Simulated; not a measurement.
**BAs: density, localisation and related maps**

```
CELL_PARAMETERS angstrom
4.96808 0.00000 0.00000
0.00000 0.00000 -4.96808
0.00000 4.96808 0.00000
ATOMIC_POSITIONS crystal
B 0.50000 0.50000 0.00000
B 0.00000 0.50000 0.50000
B 0.00000 0.00000 0.00000
B 0.50000 0.00000 0.50000
As 0.75000 0.75000 0.25000
As 0.25000 0.75000 0.75000
As 0.25000 0.25000 0.25000
As 0.75000 0.25000 0.75000
```

Space group F-43m; changed on purpose from its base cell (strain +0.040 along x and y, +0.040 along z, atoms carried along); computed pressure about −13 GPa in this cell.

All numbers below come from an electronic-structure code, DFT r2SCAN, scalar-relativistic, plane waves, PAW.

In a PAW calculation such maps are meaningful between the atoms, not at the nuclei.

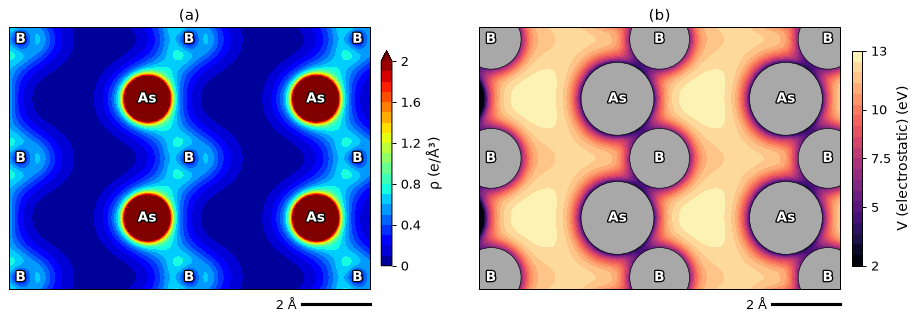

Figure 1. (a) valence charge density (pseudo); (b) electrostatic potential energy of an electron on the (011) plane of the conventional cell. Grey discs cover the atomic cores in the potential map.

**Read the bonding off the picture.**

The section cuts through B and As sites. B–As (2.15 Å): ρ is about 0.71 e/Å³ halfway. Between the atoms the lowest density in this plane is 0.02 e/Å³. Outside the cores the potential energy rises away from the atoms and is highest about 2.1 Å from the nearest atoms; its zero is arbitrary.

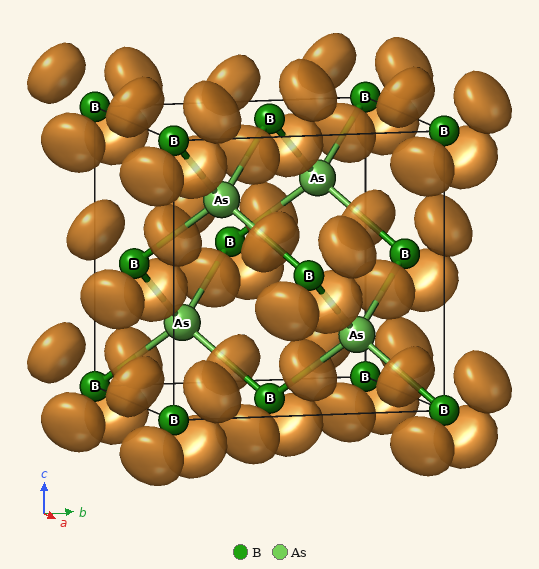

Figure 2. Isosurface of the electron localisation function at 0.75 (orange), seen slightly off an axis. Core shells and regions of very low density are left out. Sticks mark near contacts.

**What do the ELF domains correspond to?**

The ELF exceeds this value in 16 regions between bonded As–B atoms (shared pairs), counted in one cell of 8 atoms. Any copies at cell faces, edges or corners count once. Along the contacts the grid gives the following. B–As (2.15 Å): the ELF peaks at about 0.90 between the atoms (a shared electron pair).

**Metal or insulator at this level of theory?**

It is gapped, with a Kohn–Sham gap of 1.5 eV on the k-point mesh, an upper bound to the gap of this method.

The r2SCAN single point behind this (2 atoms in its input) took 15 s of wall time on one thread of AMD EPYC (Zen 3), with a peak memory of 0.42 GiB. Launch command: `dft run input.yaml --threads 1 --pin off --max-ram 2560MiB --backend cpu --events-out ev --progress --plain --runs-dir out`. The host was shared, and the program was a development build.
